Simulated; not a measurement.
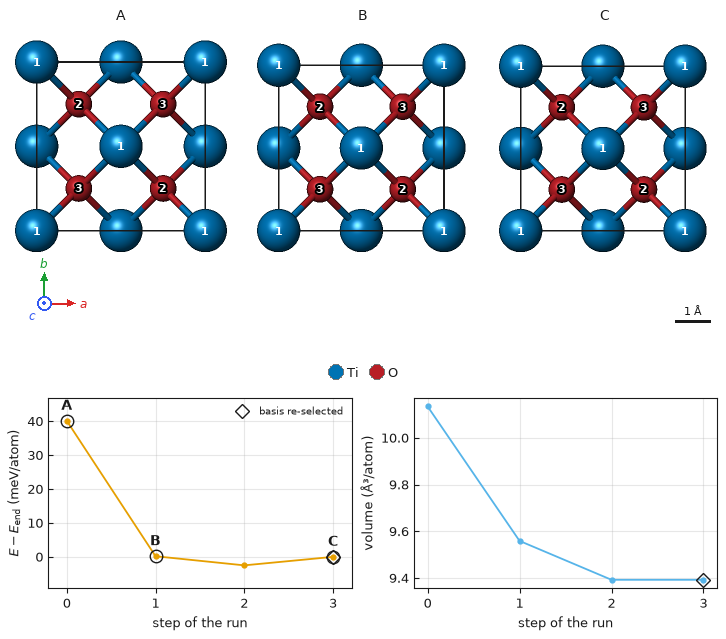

Frames of a relaxation of a crystal of TiO2 (a generated structure, set up in Fm-3m) (coarse preliminary run), marked on the history of the run. A ball-and-stick model of the conventional cell (4 times the calculation's cell), seen along the c axis. Lengths and directions refer to the drawn axes.

Case: Zr → Ti on all its sites, cell and atoms relaxed.

Computed with DFT PBE, scalar-relativistic, plane waves, PAW. Settings: plane-wave cutoff 420 eV; k-point mesh 8 × 8 × 8; occupations gaussian; smearing width 0.1 eV; no spin polarisation; cell and atoms relaxed; force threshold 0.05 eV/Å; at most 60 steps.

What happens along the run?

Answer. No atom moves by more than 0.005 Å relative to the cell. The volume changes by −7.3 %, with a = b = c 4.954 → 4.830 Å (−2.5 %). Near-neighbour distances that change, for instance: Ti1–O2 2.145 → 2.092 Å. The space group stays Fm-3m (No. 225). Over 2 accepted moves (3 points after the start) the energy falls by 40.1 meV per atom. All forces vanish by symmetry, so only the cell relaxes. The pressure goes from −16.09 to −0.08 GPa. At 1 point the geometry stayed and the basis and grid were re-selected for the new cell (energy shift of 2.5 meV per atom at most each time). Cost: 2.3 s on 1 thread of Intel(R) Xeon(R) 6975P-C (Granite Rapids), on a shared host, peak memory 0.34 GiB. Energy changes below include the shifts from bases selected anew. From step 0 to 1: volume −5.7 %, energy −39.9 meV per atom. From step 1 to 3: volume −1.7 %, energy −0.2 meV per atom.
